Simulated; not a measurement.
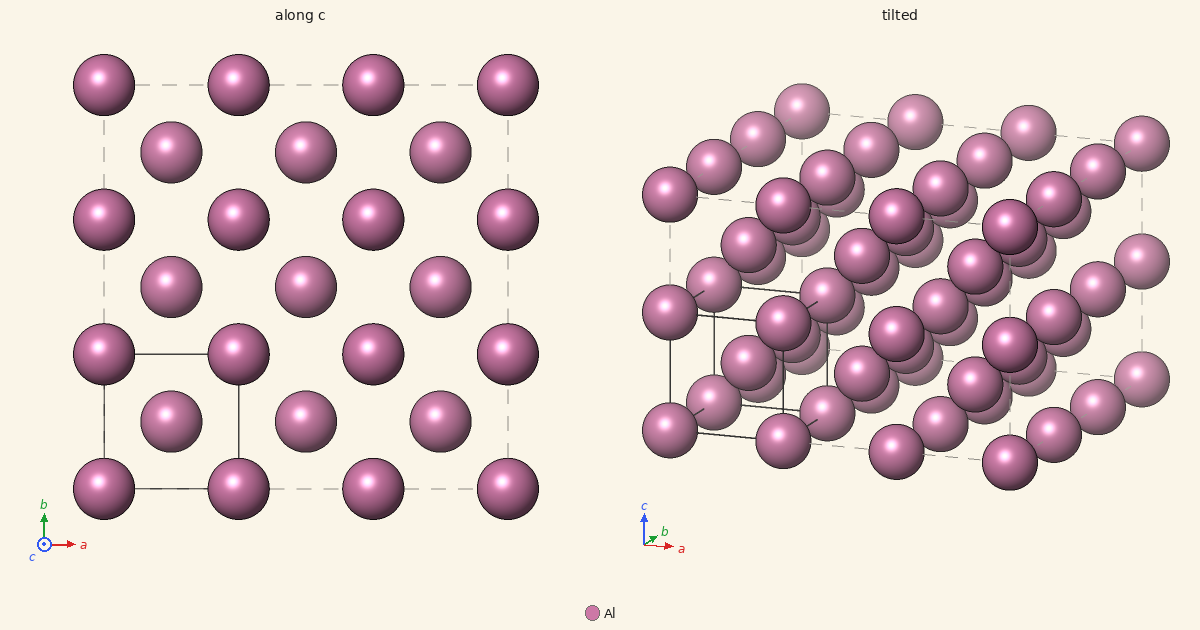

We look at a spheres-only model of the crystal along the c axis and slightly off an axis. The solid frame is a single conventional unit cell within a 3×3×2 block.

Al, space group Im-3m (No. 229), a = 3.09 Å, b = 3.09 Å, c = 3.09 Å, α = 90.00°, β = 90.00°, γ = 90.00°.

Computational set-up: DFT r2SCAN, scalar-relativistic, plane waves, PAW, wavefunction cutoff 500 eV, k-points about 0.14 Å⁻¹ apart, Gaussian smearing of 0.15 eV, no spin polarisation.

**What is the electronic character?**

No gap: in this calculation bands cross the Fermi level.

**Under what pressure is the structure?**

The computed pressure is 9.8 GPa (compressed: it would expand).

It derives from a structure listed in the Materials Project. The cell was then strained or its atoms displaced on purpose. The program was used for an electronic-structure calculation on it.

At this level of theory the run's own cell isn't at rest (compressed, at 10 GPa), so its distances can differ from those at equilibrium, the more so the softer the solid.

Run time: the r2SCAN single point behind this needed 6.6 s (wall time) on one thread of Intel Xeon at 2.5 GHz (Skylake/Cascade Lake), with a peak memory of 0.35 GiB. The host was shared, so the time is rough. The program was a development build.
